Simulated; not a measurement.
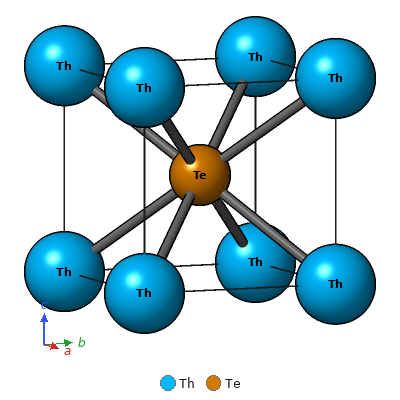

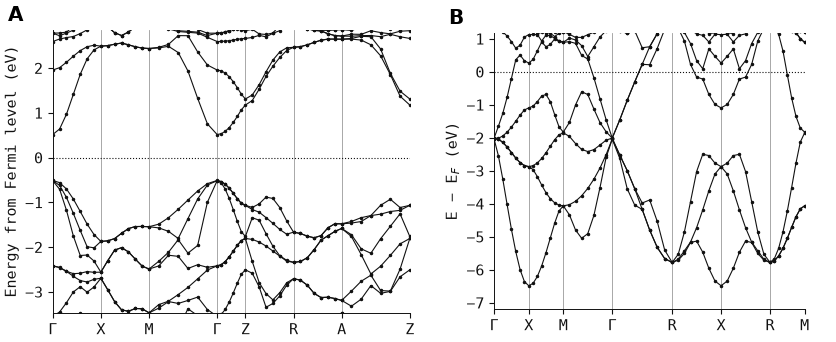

The first picture shows a structure, the second two computed band structures of different materials (energies from the Fermi level, put mid-gap where there is a gap). The structure was calculated with DFT with PBE, PAW plane waves, no spin polarisation.

Which plot belongs to the structure shown?

Answer. B. The structure is ThTe, space group Pm-3m (No. 221), 2 atoms in the cell, a database entry, rescaled, and the calculation gives a metal. The other plot: A is ThSO, space group P4/nmm, 6 atoms in the cell, a database entry, rescaled (PBE, gap 1.0 eV).

Run times: of two timed runs behind this (inputs of 2 to 6 atoms), the shorter took 16 s of wall time and the longer 55 s, on one thread (processor not recorded). The program was a development build.
